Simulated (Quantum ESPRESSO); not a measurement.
# Single-point calculation, with input and output: Ni

Ni (Immm, 1 atom in the cell), computed with Kohn-Sham DFT of a periodic cell, PBEsol, GBRV 1.5 PBEsol, spin-polarised (Quantum ESPRESSO 7.5).

The structure derives from a Materials Project entry.

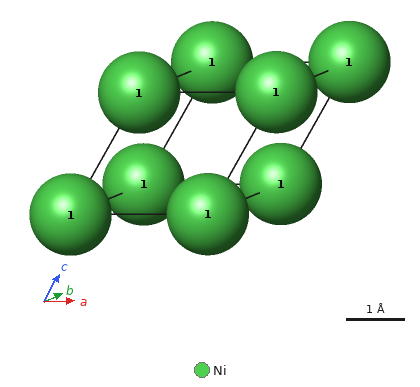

*The structure (spheres-only view of the reduced cell, seen at an oblique angle; atoms are numbered from 1 in the order of the input). An atom can appear more than once, as a periodic image.*

**Input**
```
&CONTROL
  calculation = 'scf'
  prefix = 'pwscf'
  outdir = './tmp'
  pseudo_dir = './pseudo'
  tprnfor = .true.
  tstress = .true.
  disk_io = 'nowf'
/
&SYSTEM
  ibrav = 0
  A = 2.45754493
  nat = 1
  ntyp = 1
  ecutwfc = 45
  ecutrho = 360
  nbnd = 18
  occupations = 'smearing'
  smearing = 'fd'
  degauss = 0.00367493
  nspin = 2
  starting_magnetization(1) = 0.0556
/
&ELECTRONS
  conv_thr = 2d-10
  electron_maxstep = 120
  mixing_beta = 0.3
/
ATOMIC_SPECIES
Ni    58.6934 ni_pbesol_v1.4.uspp.F.UPF
CELL_PARAMETERS alat
   0.0141407216    0.7070360797    0.7070360797
   0.7070360797    0.0141407216    0.7070360797
   0.7211768013    0.7211768013    0.0000000000
ATOMIC_POSITIONS alat
Ni     0.0000000000    0.0000000000    0.0000000000
K_POINTS automatic
13 13 13 0 0 0
```

Launched with:
```bash
OMP_NUM_THREADS=1 mpirun -n 2 pw.x -nk 2 -in pw.in > pw.out
```

**What the program printed**
```
This program is part of the open-source Quantum ESPRESSO suite
     for quantum simulation of materials; please cite
         "P. Giannozzi et al., J. Phys.:Condens. Matter 21 395502 (2009);
         "P. Giannozzi et al., J. Phys.:Condens. Matter 29 465901 (2017);
         "P. Giannozzi et al., J. Chem. Phys. 152 154105 (2020);
          URL
     in publications or presentations arising from this work. More details at

     Message from routine setup:
     using ibrav=0 with symmetry is DISCOURAGED, use correct ibrav instead

     K-points division:     npool     =       2
     Subspace diagonalization in iterative solution of the eigenvalue problem:
     a serial algorithm will be used

     G-vector sticks info
     --------------------
     sticks:   dense  smooth     PW     G-vecs:    dense   smooth      PW
     Sum         521     257     91                 8125     2869     603

     Using Slab Decomposition

     bravais-lattice index     =            0
     lattice parameter (alat)  =       4.6441  a.u.
     unit-cell volume          =      70.7753 (a.u.)^3
     number of atoms/cell      =            1
     number of atomic types    =            1
     number of electrons       =        18.00
     number of Kohn-Sham states=           18
     kinetic-energy cutoff     =      45.0000  Ry
     charge density cutoff     =     360.0000  Ry
     scf convergence threshold =      2.0E-10
     mixing beta               =       0.3000
     number of iterations used =            8  plain     mixing
     Exchange-correlation= SLA  PW   PSX  PSC
                           (   1   4  10   8   0   0   0)

     celldm(1)=   4.644087  celldm(2)=   0.000000  celldm(3)=   0.000000
     celldm(4)=   0.000000  celldm(5)=   0.000000  celldm(6)=   0.000000

     crystal axes: (cart. coord. in units of alat)
               a(1) = (   0.014141   0.707036   0.707036 )
               a(2) = (   0.707036   0.014141   0.707036 )
               a(3) = (   0.721177   0.721177   0.000000 )

     reciprocal axes: (cart. coord. in units 2 pi/alat)
               b(1) = ( -0.721610  0.721610  0.707177 )
               b(2) = (  0.721610 -0.721610  0.707177 )
               b(3) = (  0.693311  0.693311 -0.707177 )

     PseudoPot. # 1 for Ni read from file:
     ni_pbesol_v1.4.uspp.F.UPF
     Pseudo is Ultrasoft + core correction, Zval = 18.0
     Generated by new atomic code, or converted to UPF format
     Using radial grid of  865 points,  6 beta functions with:
                l(1) =   0
                l(2) =   0
                l(3) =   1
                l(4) =   1
                l(5) =   2
                l(6) =   2
     Q(r) pseudized with 10 coefficients,  rinner =    0.980   0.980   0.980
                                                       0.980   0.980

     atomic species   valence    mass     pseudopotential
     Ni               18.00    58.69340     Ni( 1.00)

     Starting magnetic structure
     atomic species   magnetization
     Ni              0.056

      8 Sym. Ops., with inversion, found

   Cartesian axes

     site n.     atom                  positions (alat units)
         1        Ni     tau(   1) = (   0.0000000   0.0000000   0.0000000  )

     number of k points=   343  Fermi-Dirac smearing, width (Ry)=  0.0037

     Number of k-points >= 100: set verbosity='high' to print them.

     Dense  grid:     8125 G-vectors     FFT dimensions: (  30,  30,  30)

     Smooth grid:     2869 G-vectors     FFT dimensions: (  20,  20,  24)

     Check: negative core charge=   -0.000008
     Generating pointlists ...
     new r_m :   0.4042 (alat units)  1.8772 (a.u.) for type    1

     Initial potential from superposition of free atoms

     starting charge      16.0000, renormalised to      18.0000
     Starting wfcs are   13 randomized atomic wfcs +    5 random wfcs

     Self-consistent Calculation

     iteration #  1     ecut=    45.00 Ry     beta= 0.30
     Davidson diagonalization with overlap
     ethr =  1.00E-02,  avg # of iterations =  5.4

     total energy              =    -336.98251994 Ry
     estimated scf accuracy    <      30.72088389 Ry

     total magnetization       =     0.20 Bohr mag/cell
     absolute magnetization    =     0.22 Bohr mag/cell

     iteration #  2     ecut=    45.00 Ry     beta= 0.30
     Davidson diagonalization with overlap
     ethr =  1.00E-02,  avg # of iterations =  2.4

     total energy              =    -342.90215823 Ry
     estimated scf accuracy    <       0.90001276 Ry

     total magnetization       =     0.47 Bohr mag/cell
     absolute magnetization    =     0.53 Bohr mag/cell

     iteration #  3     ecut=    45.00 Ry     beta= 0.30
     Davidson diagonalization with overlap
     ethr =  5.00E-03,  avg # of iterations =  1.2

     total energy              =    -343.07734796 Ry
     estimated scf accuracy    <       0.04410770 Ry

     total magnetization       =     0.66 Bohr mag/cell
     absolute magnetization    =     0.73 Bohr mag/cell

     iteration #  4     ecut=    45.00 Ry     beta= 0.30
     Davidson diagonalization with overlap
     ethr =  2.45E-04,  avg # of iterations =  2.2

     total energy              =    -343.08555393 Ry
     estimated scf accuracy    <       0.01055702 Ry

     total magnetization       =     0.63 Bohr mag/cell
     absolute magnetization    =     0.70 Bohr mag/cell

     iteration #  5     ecut=    45.00 Ry     beta= 0.30
     Davidson diagonalization with overlap
     ethr =  5.87E-05,  avg # of iterations =  2.1

     total energy              =    -343.08799957 Ry
     estimated scf accuracy    <       0.00100513 Ry

     total magnetization       =     0.64 Bohr mag/cell
     absolute magnetization    =     0.72 Bohr mag/cell

     iteration #  6     ecut=    45.00 Ry     beta= 0.30
     Davidson diagonalization with overlap
     ethr =  5.58E-06,  avg # of iterations =  1.8

     total energy              =    -343.08795577 Ry
     estimated scf accuracy    <       0.00029277 Ry

     total magnetization       =     0.64 Bohr mag/cell
     absolute magnetization    =     0.72 Bohr mag/cell

     iteration #  7     ecut=    45.00 Ry     beta= 0.30
     Davidson diagonalization with overlap
     ethr =  1.63E-06,  avg # of iterations =  1.2

     total energy              =    -343.08798633 Ry
     estimated scf accuracy    <       0.00000759 Ry

     total magnetization       =     0.64 Bohr mag/cell
     absolute magnetization    =     0.72 Bohr mag/cell

     iteration #  8     ecut=    45.00 Ry     beta= 0.30
     Davidson diagonalization with overlap
     ethr =  4.22E-08,  avg # of iterations =  1.4

     total energy              =    -343.08798745 Ry
     estimated scf accuracy    <       0.00000031 Ry

     total magnetization       =     0.64 Bohr mag/cell
     absolute magnetization    =     0.72 Bohr mag/cell

     iteration #  9     ecut=    45.00 Ry     beta= 0.30
     Davidson diagonalization with overlap
     ethr =  1.71E-09,  avg # of iterations =  1.4

     total energy              =    -343.08798755 Ry
     estimated scf accuracy    <       0.00000005 Ry

     total magnetization       =     0.64 Bohr mag/cell
     absolute magnetization    =     0.72 Bohr mag/cell

     iteration # 10     ecut=    45.00 Ry     beta= 0.30
     Davidson diagonalization with overlap
     ethr =  2.99E-10,  avg # of iterations =  1.3

     total energy              =    -343.08798758 Ry
     estimated scf accuracy    <          8.3E-09 Ry

     total magnetization       =     0.64 Bohr mag/cell
     absolute magnetization    =     0.72 Bohr mag/cell

     iteration # 11     ecut=    45.00 Ry     beta= 0.30
     Davidson diagonalization with overlap
     ethr =  4.63E-11,  avg # of iterations =  1.0

     total energy              =    -343.08798759 Ry
     estimated scf accuracy    <          2.1E-09 Ry

     total magnetization       =     0.64 Bohr mag/cell
     absolute magnetization    =     0.72 Bohr mag/cell

     iteration # 12     ecut=    45.00 Ry     beta= 0.30
     Davidson diagonalization with overlap
     ethr =  1.19E-11,  avg # of iterations =  1.4

     Magnetic moment per site  (integrated on atomic sphere of radius R)
     atom   1 (R=0.404)  charge= 16.5520  magn=  0.6739

     End of self-consistent calculation

     Number of k-points >= 100: set verbosity='high' to print the bands.

     the Fermi energy is    18.5538 ev

!    total energy              =    -343.08798760 Ry
     estimated scf accuracy    <          6.4E-11 Ry
     smearing contrib. (-TS)   =      -0.00095728 Ry
     internal energy E=F+TS    =    -343.08703033 Ry

     The total energy is F=E-TS. E is the sum of the following terms:
     one-electron contribution =    -187.23002780 Ry
     hartree contribution      =     105.54725070 Ry
     xc contribution           =     -35.20804121 Ry
     ewald contribution        =    -226.19621202 Ry

     total magnetization       =     0.64 Bohr mag/cell
     absolute magnetization    =     0.72 Bohr mag/cell

     convergence has been achieved in  12 iterations

     Forces acting on atoms (cartesian axes, Ry/au):

     atom    1 type  1   force =     0.00000000    0.00000000    0.00000000

     Total force =     0.000000     Total SCF correction =     0.000000

     Computing stress (Cartesian axis) and pressure

          total   stress  (Ry/bohr**3)                   (kbar)     P=      -22.74
  -0.00013696  -0.00039787   0.00000000          -20.15      -58.53        0.00
  -0.00039787  -0.00013696   0.00000000          -58.53      -20.15        0.00
   0.00000000   0.00000000  -0.00018981            0.00        0.00      -27.92

=------------------------------------------------------------------------------=
   JOB DONE.
=------------------------------------------------------------------------------=
```

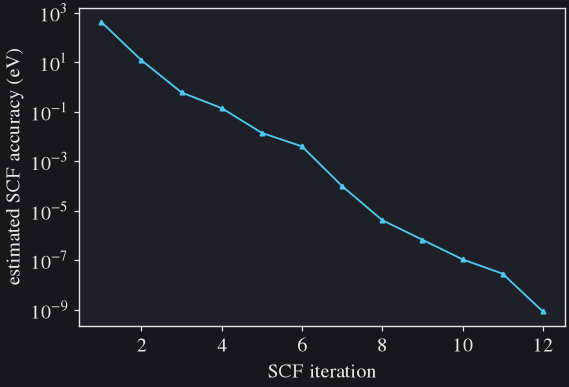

*Convergence of the self-consistent field: estimated SCF accuracy against the iteration.*

The field takes 12 iterations in all.

**Key numbers**

- outcome: converged
- space group (tolerance 0.01 Å): Immm (71)
- electrons treated: 18
- free energy: −4667.9499 eV
- Fermi energy: 18.554 eV
- gap on the k-point mesh: none (metallic)
- net moment of the cell: 0.64 μB
- integrated absolute moment: 0.72 μB
- pressure: −2.27 GPa
- largest force (length of the vector): under 0.001 eV/Å
- hardware: 2 threads of Arm Neoverse V2, 24 GiB of memory available, shared host
- wall time: 25 s (CPU time 50 s)
- peak memory: 0.18 GiB
